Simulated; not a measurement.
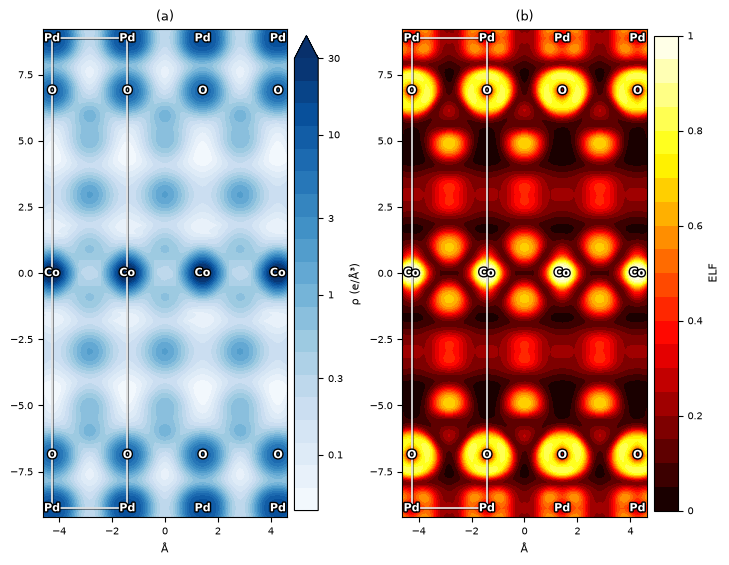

Figure 1: CoPdO$_{2}$. (a) valence electron density; (b) ELF on the (100) plane of the conventional cell.

Space group R-3m; a structure from a database of computed crystals, not necessarily the ambient phase; computed pressure about 3 GPa in this cell; the program warned that a starting moment wasn't kept; spin-polarised, but the moments vanished.

Method: Kohn-Sham DFT of a periodic cell, PBE, built-in PAW.

The calculation's input:

```
crystal:
  lattice:
    - [1.4220809608, 0.8210388255, 5.9177853274]
    - [-1.4220809608, 0.8210388255, 5.9177853274]
    - [0.0, -1.642077651, 5.9177853274]
  atoms:
    - { symbol: Pd, position: [0.0, 0.0, 0.0] }
    - { symbol: Co, position: [0.5, 0.5, 0.5], spin: 2.0 }
    - { symbol: O, position: [0.112476, 0.112476, 0.112476] }
    - { symbol: O, position: [0.887524, 0.887524, 0.887524] }
hamiltonian:
  xc: pbe
  pseudopotentials: { kind: paw }
magnetization:
  spin_polarized: true
kpoints:
  mp_grid: { grid: [11, 11, 11] }
scf:
  occupations: { method: fermi_dirac, width: 0.05 }
output:
  forces: true
  stress: true
  eigenvalues: true
  write_density: true
  write_potential: true
  elf: true
  volumetric_format: npy
```

Run with:

```sh
dft run input.yaml --threads 2 --pin off --max-ram 5632MiB --backend cpu --events-out ev --progress --plain --runs-dir out
```

Below, planes, directions and counts refer to the conventional cell (a = 2.84 Å, b = 2.84 Å, c = 17.75 Å, α = 90.00°, β = 90.00°, γ = 120.00°).

Question: What does the map show?

Answer: Atoms in the plane: Pd, Co and O. Atoms just off the plane (Pd, 0.8 Å away, Co, 0.8 Å away and O, 0.8 Å away) can leave unmarked features too. Pd–O (2.00 Å): ρ is about 0.78 e/Å³ halfway; the ELF peaks at about 0.85 in the valence shell of O, 0.6 Å from its nucleus, and is about 0.15 at the midpoint; no shared electron pair shows on this line. Between the atoms the lowest density in this plane is 0.04 e/Å³. The features right at Pd and Co lie inside the PAW spheres, where the map follows smoothed inner orbitals and isn't to be read closely.

The PBE single point behind this (4 atoms in its input) took 24 s of wall time on 2 threads of Arm Neoverse V1, with a peak memory of 0.54 GiB. The host was shared with other jobs. The program was a development build.
